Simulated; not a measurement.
The compound is Te₂W (space group P6_3/mmc, No. 194), taken as the end point of a relaxation with the program, DFT, PBE-D4, plane waves, PAW.

```yaml
crystal:
  lattice:
    - [3.49994, 0.00000, 0.00000]
    - [-1.74997, 3.03104, 0.00000]
    - [0.00000, 0.00000, 13.76167]
  atoms:
    - { symbol: Te, position: [0.33333, 0.66667, 0.88266] }
    - { symbol: Te, position: [0.66667, 0.33333, 0.11734] }
    - { symbol: Te, position: [0.66667, 0.33333, 0.38266] }
    - { symbol: Te, position: [0.33333, 0.66667, 0.61734] }
    - { symbol: W, position: [0.33333, 0.66667, 0.25000] }
    - { symbol: W, position: [0.66667, 0.33333, 0.75000] }
```

Describe the stacking along c, with columns A (0, 0), B (1/3, 2/3), C (2/3, 1/3) of the hexagonal mesh.

Te(C) – W(B) – Te(C) – Te(B) – W(C) – Te(B) (six layers in 13.76 Å).

Te layers alone: CCBB, a sequence in which some neighbouring layers lie directly above each other.

W: two trigonal-prismatic sites, counted in one hexagonal cell. Two of the four gaps between Te layers are empty, 3.23 Å wide.

Polytype symbol 2H, the symbol of a layered MX2 polytype (number of slabs in the repeat and lattice).

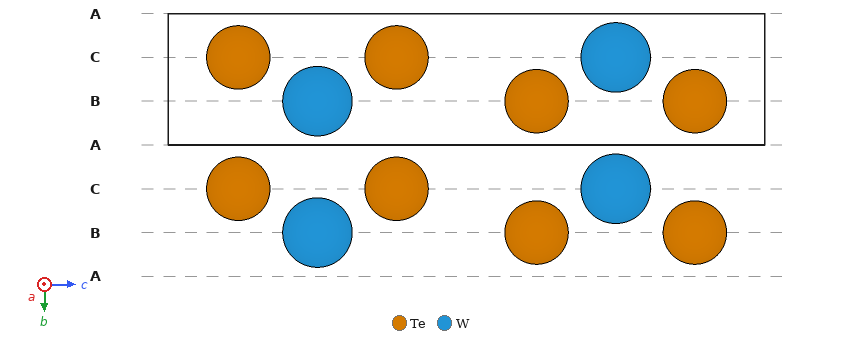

The picture looks along a close-packed row of the hexagonal mesh; c points to the right. The dashed lines mark the three columns A (0, 0), B (1/3, 2/3) and C (2/3, 1/3). The sequence starts with the first layer at or above the cell's origin.

Timing: the PBE-D4 relaxation behind this (6 atoms in its input) took 23 s on 2 threads of AMD EPYC 7R13 (Zen 3), with a peak memory of 0.71 GiB. The command was `dft run input.yaml --threads 2 --pin off --max-ram 18432MiB --backend cpu --events-out ev --progress --plain --runs-dir out`. The host was shared, so the time is rough. The program was a development build.
